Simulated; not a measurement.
```
Ga Sb
1.0
     4.34584    0.00000    0.00000
    -2.17292    3.76361    0.00000
     0.00000    0.00000    7.28176
Ga Sb
2 2
Cartesian
  2.1729 1.2545 3.6152
  0.0000 2.5091 7.2561
  2.1729 1.2545 6.3964
  0.0000 2.5091 2.7556
```

Space group P6₃mc; a structure from a database of computed crystals, not necessarily the ambient phase; changed on purpose from its base cell (strained, and its atoms moved where the space group lets them); not relaxed (largest force 0.5 eV/Å).

Method: DFT PBE, scalar-relativistic, plane waves, PAW.

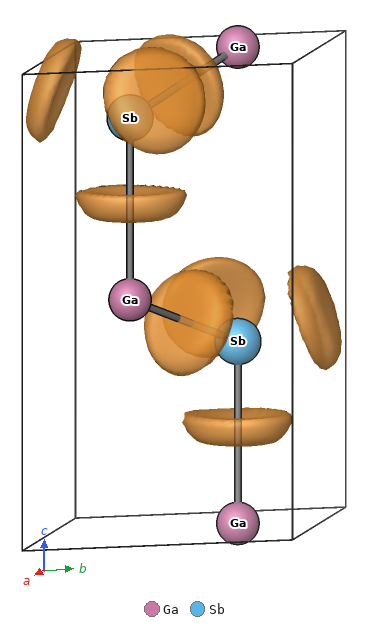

GaSb. Isosurface of the electron localisation function at 0.6 (orange), seen slightly off an axis. Only the valence region is drawn (cores and ρ < 0.01 e/Å³ removed). Sticks mark near contacts.

Core electrons are frozen (PAW), and the valence fields are smoothed inside the atomic spheres.

Identify the bonds, lone pairs and shells in this picture.

The ELF exceeds this value in eight regions between bonded Ga–Sb atoms (shared pairs), counted in one cell of 4 atoms. Regions shared between cells count once.

Values along the shortest contacts:
Ga–Sb (2.65 Å): the ELF peaks at about 0.70 between the atoms. Ga–Sb (2.78 Å): the ELF peaks at about 0.75 between the atoms.

Cost: the PBE single point behind this (4 atoms in its input) took 66 s (wall time) on one thread (processor not recorded). Command: `dft run input.yaml --threads 1 --pin off --max-ram 1331MiB --backend cpu --events-out ev --progress --plain --runs-dir out`. The program was a development build.
